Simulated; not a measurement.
**Geometry relaxation, with input and output: Ti₂O (part 2 of 2)**

The same run, continued: Ti₂O (3 atoms in the cell); DFT r2SCAN, scalar-relativistic, plane waves, PAW, no spin polarisation; cutoff 500 eV, 18×18×10 k-mesh, Gaussian smearing of 0.1 eV. The structure derives from an entry of the Crystallography Open Database. It belongs to a series of runs on one base structure; here: volume × 1.03, shape and atoms relaxed.

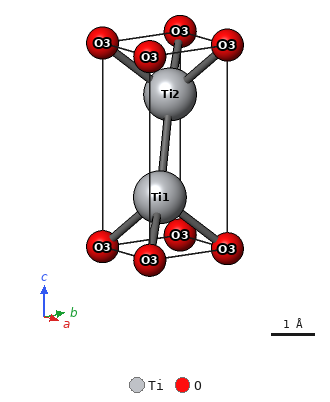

The geometry at step 3 of the log (ball-and-stick view of the cell of the calculation, seen slightly off an axis; atoms are numbered from 1 in the order of the input).

```
basis re-selected at this cell: Δ(F+E_penalty+E_count) = +1.362e-6 eV, ΔP = -0.000 GPa vs the last step (what re-selecting the basis moved, of the pressure what is left beyond the Pulay correction that the steps carried, after the strain that the cell walked since its last selection, with what the two solves' SCF thresholds leave and, on support functions, any second-order correction that the steps lacked; it is no measure of the basis error at this ecutwfc). This SCF's stress stands 1.68e-3 GPa from its target on what of the cell is left free (relax.cell.stress_tol is 1.00e-1 GPa) and its largest allowed force component is 5.41e-4 eV/Å (relax.f_tol is 1.00e-2 eV/Å): within both
SCF converged after 5 iterations
Free energy (F): -5580.679134 eV
Harris-Foulkes:  -5580.679134 eV  (|F-HF|=7.28e-12)
Internal energy: -5580.674114 eV  (E = F + TS)
E sigma→0 (E₀):  -5580.676624 eV
Entropy (-TS):   -0.005019 eV (-1.673 meV/atom)
Fermi energy:    14.973085 eV
--- Per-component energies (eV) ---
  E_band       = -305.504820
  E_kinetic    = 722.781496
  E_local      = -1786.452424  (includes V_loc(G=0)·N_el)
  E_nonlocal   = 61.191790
  E_hartree    = 720.708661
  E_xc         = -260.744621
  E_vxc        = -372.980393  (∫ρ·V_xc dr)
  E_paw        = -2273.000509  (= ΣΔE_a)
  E_vpaw       = -396.269572  (= ΣTr[D̂ρ^β])
  E_aug_tail   = 0.001275  (compensation charges beyond the density's cutoff)
  E_vtau       = 24.805764  (kinetic-family band-sum trace: ∫τ·v_τ [+ j·A + Jᵃ·Aᵃ] dr)
  E_ewald      = -2764.620927
  E_core_change = -0.538855  (= ΣΔE_core)
  E_smearing   = -0.005019  (= −TS)
  E_closure    = -0.000000  (closes the sum)
  Σ components = -5580.679134   (vs F -5580.679134, Δ=0.00e0)
--- Forces (eV/Å), atoms counted from 1 ---
  atom   1  Ti     0.00000000     0.00000000     0.00054073
  atom   2  Ti     0.00000000    -0.00000000    -0.00054073
  atom   3  O      0.00000000     0.00000000     0.00000000
  max |Σ_I F_I| component: 1.08e-19 eV/Å
--- Stress (GPa, compression-positive) ---
       -5.493272       0.000000       0.000000
        0.000000      -5.493272      -0.000000
        0.000000      -0.000000      -5.495788
  P = ⅓ Tr σ = -5.4941 GPa (-54.941 kbar)
--- Band table (eV; the first three rows and the last of 330) ---
  k-point 0: bands = ["-44.7866", "-44.6733", "-20.3438", "-19.7365", "-19.7365", "-19.6698", "-19.6591", "-19.6591", "-7.4282", "7.0300", "8.6774", "8.6774", "10.8092", "14.6275", "15.1634", "15.5290", "15.5290", "16.0455", "16.0455"]
  k-point 1: bands = ["-44.7844", "-44.6756", "-20.3285", "-19.7354", "-19.7354", "-19.6868", "-19.6602", "-19.6602", "-7.4235", "6.9789", "8.6715", "8.6715", "10.9374", "14.4672", "15.3199", "15.5038", "15.5038", "16.0018", "16.0018"]
  k-point 2: bands = ["-44.7781", "-44.6820", "-20.2838", "-19.7359", "-19.7322", "-19.7322", "-19.6633", "-19.6633", "-7.4111", "6.8545", "8.6562", "8.6562", "11.2880", "14.1741", "15.4023", "15.4023", "15.5877", "16.1068", "16.1068"]
  k-point 329: bands = ["-44.6574", "-44.6574", "-20.1339", "-20.1339", "-20.0449", "-20.0289", "-19.7528", "-19.7528", "-6.9500", "7.0805", "7.0805", "7.7939", "13.5094", "13.9872", "13.9872", "16.1655", "16.1655", "16.4183", "17.6844"]
--- Relaxed structure (4 steps of the walk, 4 accepted, 1 SCFs on fresh bases) ---
  F+E_penalty+E_count = -5580.67913363 eV   max|allowed force component| = 5.407e-4 eV/Å   (the final SCF, on the basis selected at the relaxed cell)
  cell:  # Å, volume = 37.4060 Å³
    - [2.9820978489977374, 5.72160564273368e-35, 4.577284514186944e-34]
    - [-1.4910489244988687, 2.5825724938029713, -1.9429705594253903e-32]
    - [7.465883449952904e-34, -3.616287296070938e-32, 4.856979978826721]
  atoms:
    - { symbol: Ti, position: [0.6666666666666667, 0.3333333333333333, 0.26814344448966676] }
    - { symbol: Ti, position: [0.3333333333333333, 0.6666666666666666, 0.7318565555103334] }
    - { symbol: O, position: [1.365526265902507e-35, -1.2175952895752058e-35, -5.946938439236355e-20] }
```

Trajectory as extended XYZ (Å, eV, eV/Å), 5 frames, from step=1 to step=5:
```
3
Lattice="2.9807 0.0000 0.0000 -1.4903 2.5813 0.0000 0.0000 0.0000 4.8617" Properties=species:S:1:pos:R:3:forces:R:3 step=1 energy=-5580.67894 pressure_GPa=-5.55
Ti    1.4903    0.8604    1.3073    0.0000   0.0000  -0.0498
Ti    0.0000    1.7209    3.5544    0.0000   0.0000   0.0498
O     0.0000    0.0000    0.0000    0.0000   0.0000   0.0000
3
Lattice="2.9810 0.0000 0.0000 -1.4905 2.5816 0.0000 0.0000 0.0000 4.8605" Properties=species:S:1:pos:R:3:forces:R:3 step=2 energy=-5580.67911 pressure_GPa=-5.51
Ti    1.4905    0.8605    1.3043    0.0000   0.0000  -0.0098
Ti    0.0000    1.7211    3.5562    0.0000   0.0000   0.0098
O     0.0000    0.0000    0.0000    0.0000   0.0000   0.0000
3
Lattice="2.9830 0.0000 0.0000 -1.4915 2.5834 0.0000 0.0000 0.0000 4.8539" Properties=species:S:1:pos:R:3:forces:R:3 step=3 energy=-5580.67912 pressure_GPa=-5.49
Ti    1.4915    0.8611    1.3014    0.0000   0.0000  -0.0028
Ti    0.0000    1.7223    3.5525    0.0000   0.0000   0.0028
O     0.0000    0.0000    0.0000    0.0000   0.0000   0.0000
3
Lattice="2.9821 0.0000 0.0000 -1.4910 2.5826 0.0000 0.0000 0.0000 4.8570" Properties=species:S:1:pos:R:3:forces:R:3 step=4 energy=-5580.67914 pressure_GPa=-5.49
Ti    1.4910    0.8609    1.3024    0.0000   0.0000   0.0008
Ti    0.0000    1.7217    3.5546    0.0000   0.0000  -0.0008
O     0.0000    0.0000    0.0000    0.0000   0.0000   0.0000
3
Lattice="2.9821 0.0000 0.0000 -1.4910 2.5826 0.0000 0.0000 0.0000 4.8570" Properties=species:S:1:pos:R:3:forces:R:3 step=5 energy=-5580.67913 pressure_GPa=-5.49
Ti    1.4910    0.8609    1.3024    0.0000   0.0000   0.0005
Ti    0.0000    1.7217    3.5546    0.0000   0.0000  -0.0005
O     0.0000    0.0000    0.0000    0.0000   0.0000   0.0000
```

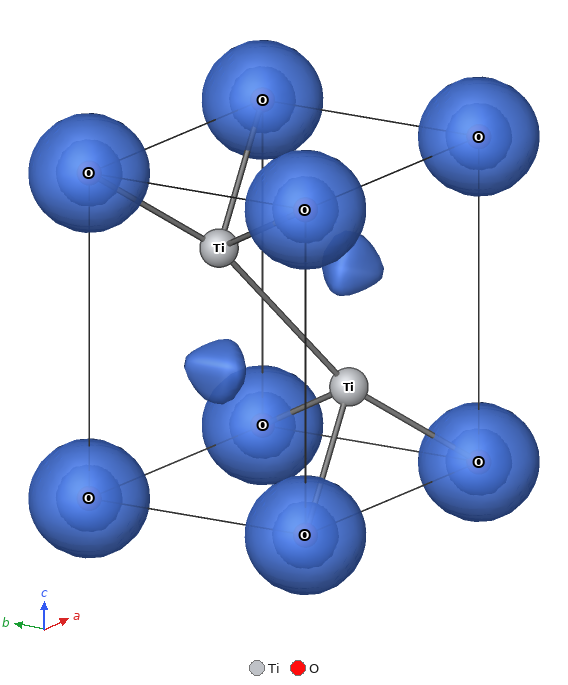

Isosurface of the ELF at 0.75 (blue), seen at an oblique angle. Only the valence region is drawn (cores and ρ < 0.01 e/Å³ removed). Sticks mark near contacts. The outline is the cell set on symmetry axes. Profiles from the grid: Ti–O (2.16 Å): the ELF is about 0.10 at the midpoint (a polar contact without a shared pair, in a metal). Ti–Ti (2.83 Å): the ELF is about 0.30 at the midpoint (no shared electron pair). In a PAW calculation such maps are meaningful between the atoms, not at the nuclei.

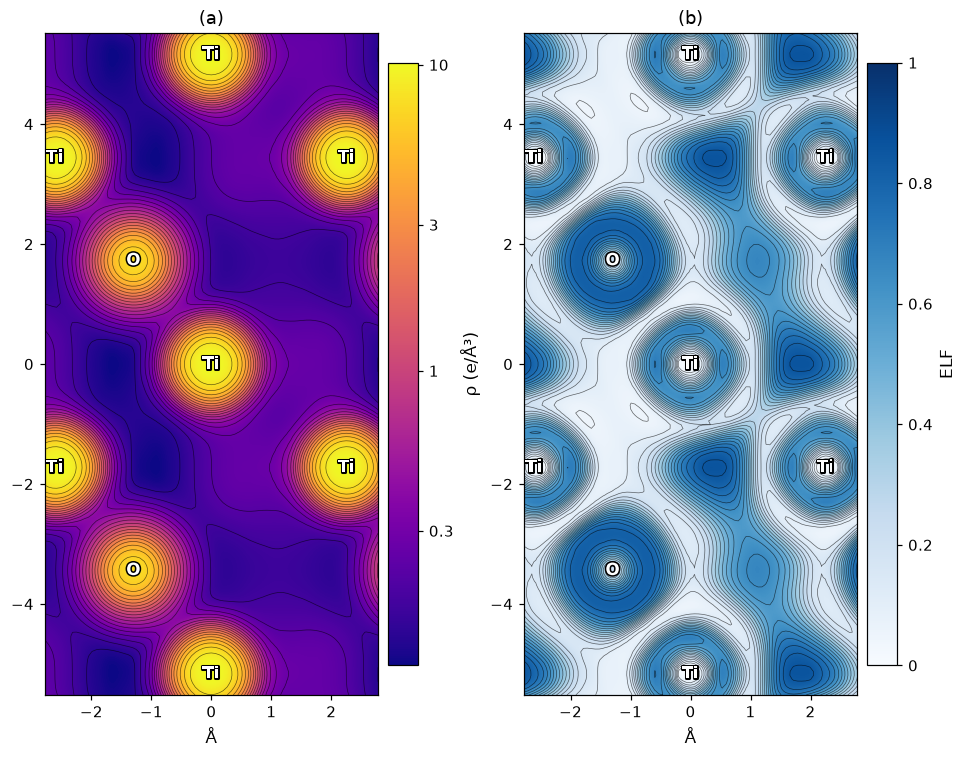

(a) valence pseudo-density; (b) electron localisation function on the (110) plane of the conventional cell. Atoms in the plane: Ti and O. Ti–O (2.16 Å): the density is about 0.4 e/Å³ at the midpoint; the ELF is about 0.10 at the midpoint; no shared pair; the contact is polar. Ti–Ti (2.83 Å): ρ at the midpoint is about 0.23 e/Å³; the ELF is about 0.30 at the midpoint; no shared electron pair. Away from the nuclei the density in this plane falls to 0.11 e/Å³ at its lowest.  The strong features right at Ti lie inside the PAW spheres (semicore, d or f shells) and say nothing about bonding.

The run was set up as follows.

The input:
```yaml
crystal:
  lattice:
    - [2.9806588014, 0.0, 0.0]
    - [-1.4903294007, 2.581326242, 0.0]
    - [0.0, 0.0, 4.8616709637]
  atoms:
    - { symbol: Ti, position: [0.6666666667, 0.3333333333, 0.2688898715] }
    - { symbol: Ti, position: [0.3333333333, 0.6666666667, 0.7311101285] }
    - { symbol: O, position: [0.0, 0.0, 0.0] }
basis:
  ecutwfc: 500
kpoints:
  mp_grid: { grid: [18, 18, 10] }
hamiltonian:
  xc: r2scan
scf:
  occupations: { method: gaussian, width: 0.1 }
output:
  forces: true
  stress: true
  eigenvalues: true
  write_density: true
  write_potential: true
  elf: true
  volumetric_format: npy
relax:
  adjacent_minimum: "off"
  f_tol: 0.01
  max_steps: 30
  cell: { stress_tol: 0.1, fix: [volume] }
```

Run as:
```bash
dft run input.yaml --threads 1 --pin off --max-ram 2560MiB --backend cpu --events-out ev --progress --plain --runs-dir out
```

Results in brief:

```json
{"quantity": "outcome", "value": "converged"}
{"quantity": "space group (tolerance 0.01 Å)", "value": "P-3m1 (164)"}
{"quantity": "electrons treated", "value": "30"}
{"quantity": "free energy", "value": "−5580.6791 eV"}
{"quantity": "Fermi energy", "value": "14.973 eV"}
{"quantity": "gap on the k-point mesh", "value": "none (metallic)"}
{"quantity": "pressure", "value": "−5.49 GPa"}
{"quantity": "final volume", "value": "37.41 Å³"}
{"quantity": "largest force (length of the vector) at the end", "value": "0.001 eV/Å"}
{"quantity": "final cell", "value": "a = 2.982 Å, b = 2.982 Å, c = 4.857 Å, α = 90.00°, β = 90.00°, γ = 120.00°"}
{"quantity": "hardware", "value": "1 thread of Intel Xeon @ 2.50GHz (Skylake/Cascade Lake), 192 GiB of memory available, shared host"}
{"quantity": "wall time", "value": "2.5 min"}
{"quantity": "peak memory", "value": "0.7 GiB"}
```

The cell is under a tension of 5.5 GPa at this level, so it is not at its volume of zero pressure.
